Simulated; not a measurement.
## Electronic structure of Al3VGa12N16 (cell with a defect) in real space

```cif
data_structure
_symmetry_space_group_name_H-M 'P 1'
_symmetry_Int_Tables_number 1
_cell_length_a 7.5853
_cell_length_b 7.5908
_cell_length_c 8.2351
_cell_angle_alpha 115.584
_cell_angle_beta 115.562
_cell_angle_gamma 93.616
_cell_volume 367.24
loop_
_atom_site_label
_atom_site_type_symbol
_atom_site_fract_x
_atom_site_fract_y
_atom_site_fract_z
_atom_site_occupancy
V1 V 0.28731 0.95517 0.25000 1
Al1 Al 0.54232 0.20972 0.75199 1
Al2 Al 0.79192 0.45867 0.25000 1
Al3 Al 0.04034 0.70773 0.74801 1
Ga1 Ga 0.20796 0.54035 0.25000 1
Ga2 Ga 0.45795 0.79360 0.75015 1
Ga3 Ga 0.70943 0.04352 0.25000 1
Ga4 Ga 0.95780 0.29345 0.74985 1
Ga5 Ga 0.83206 0.66456 0.99802 1
Ga6 Ga 0.08404 0.91654 0.50198 1
Ga7 Ga 0.33525 0.16658 0.99940 1
Ga8 Ga 0.58585 0.41718 0.50060 1
Ga9 Ga 0.91500 0.08376 0.99792 1
Ga10 Ga 0.16709 0.33585 0.50208 1
Ga11 Ga 0.41795 0.58167 0.99870 1
Ga12 Ga 0.66925 0.83298 0.50130 1
N1 N 0.39868 0.72807 0.25000 1
N2 N 0.64324 0.98592 0.74860 1
N3 N 0.89656 0.23677 0.25000 1
N4 N 0.14463 0.48732 0.75140 1
N5 N 0.01823 0.85044 0.99016 1
N6 N 0.27807 0.11028 0.50984 1
N7 N 0.53077 0.35463 0.00075 1
N8 N 0.78002 0.60388 0.49925 1
N9 N 0.10637 0.27208 0.99878 1
N10 N 0.35759 0.52329 0.50122 1
N11 N 0.60616 0.77322 0.99987 1
N12 N 0.85630 0.02335 0.50013 1
N13 N 0.97664 0.64380 0.25000 1
N14 N 0.22543 0.89218 0.75066 1
N15 N 0.47984 0.14674 0.25000 1
N16 N 0.72476 0.39151 0.74934 1
```

Spin-polarised.

Level of theory: DFT PBE, scalar-relativistic, plane waves, PAW.

Core electrons are frozen (PAW), and the valence fields are smoothed inside the atomic spheres.

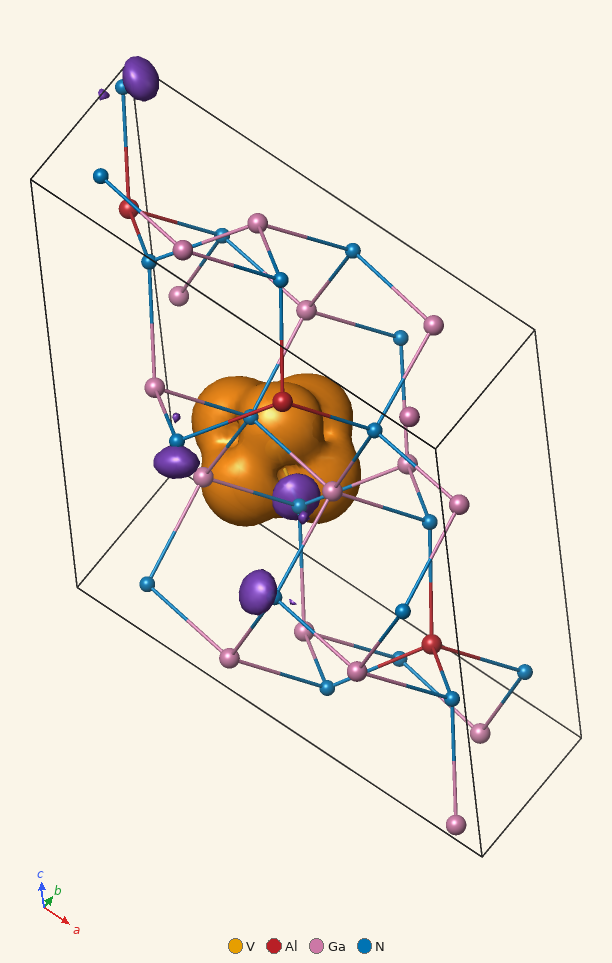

Figure 1. Isosurfaces of the magnetisation density (up minus down) at +0.03 (orange) and −0.03 e/Å³ (purple), seen slightly off an axis. Sticks mark near contacts.

**Describe the spin distribution.**

The largest spin moments sit on V: +1.4 μB in one cell of 32 atoms: a single local moment. The cell of the calculation (32 atoms) carries 2.0 μB of net spin moment.

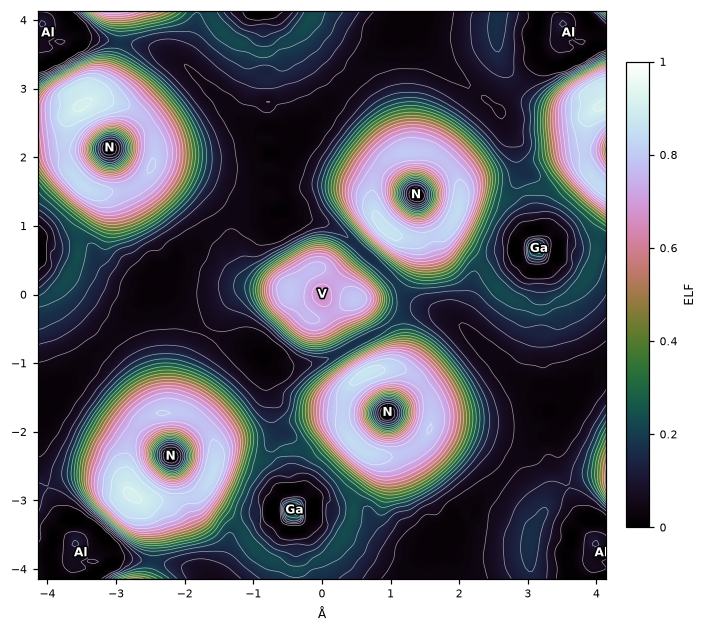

Figure 2. Electron localisation function on the (001) plane of the calculation cell.

**Read the bonding off the picture.**

The section cuts through V, Al, Ga and N sites.
Al–N (1.92 Å): the ELF peaks at about 0.90 between the atoms, as expected for a polar covalent bond.
Ga–N (1.97 Å): the ELF peaks at about 0.85 in the valence shell of N, 0.7 Å from its nucleus, and is about 0.45 at the midpoint.
V–N (1.97 Å): the ELF peaks at about 0.85 in the valence shell of N, 0.6 Å from its nucleus, and is about 0.30 at the midpoint.
The features right at V lie inside the PAW spheres, where the map follows smoothed inner orbitals and isn't to be read closely.

**Does the calculation make it a metal, or give it a gap?**

It is gapped, with a Kohn–Sham gap of 1.0 eV at the computed k-points (the band edges may lie off the mesh, which would make the gap smaller).

Run time: the PBE relaxation behind this (32 atoms in its input) needed 93 s of wall time on 4 threads of Arm Neoverse V2, with a peak memory of 1.5 GiB. Launch command: `dft run input.yaml --threads 4 --pin off --max-ram 10240MiB --backend cpu --events-out ev --progress --plain --runs-dir out`. The host was shared, so the time is rough. The program was a development build.
